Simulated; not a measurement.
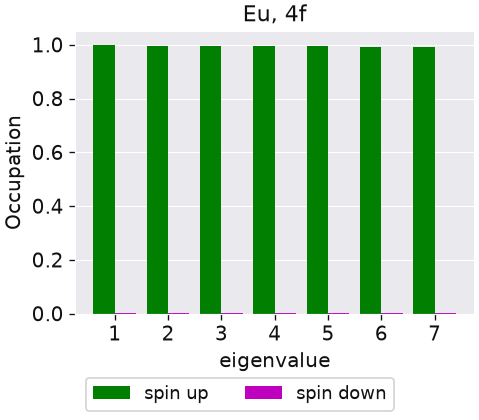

Eigenvalues of the local occupation matrix of the f shell (Löwdin-orthogonalised atomic projectors).

System: EuZnGe, space group P3m1, 6 atoms in the cell, EuZnGe type, atom 3 (Ge) moved 0.05 A along z.

DFT PBE+U, scalar-relativistic, plane waves, PAW, Ueff = 6 eV on Eu f, spin-polarised, 6×6×4 k mesh, 420 eV cutoff, Gaussian smearing of 0.05 eV.

> What configuration do these occupations show?

Counting eigenvalues over 0.6 as filled, Eu has 7 filled f states (f⁷), 7 up and 0 down; the eigenvalues sum to 7.0.

Spin-orbit coupling is left out, which matters for Eu. Open shells can settle in several states, and this one need not be the lowest.

Cost: the PBE+U single point behind this (6 atoms in its input) needed 19 s of wall time on 4 threads of Arm Neoverse V2, with a peak memory of 0.81 GiB. The host was shared, so the time is rough. The program was a development build.
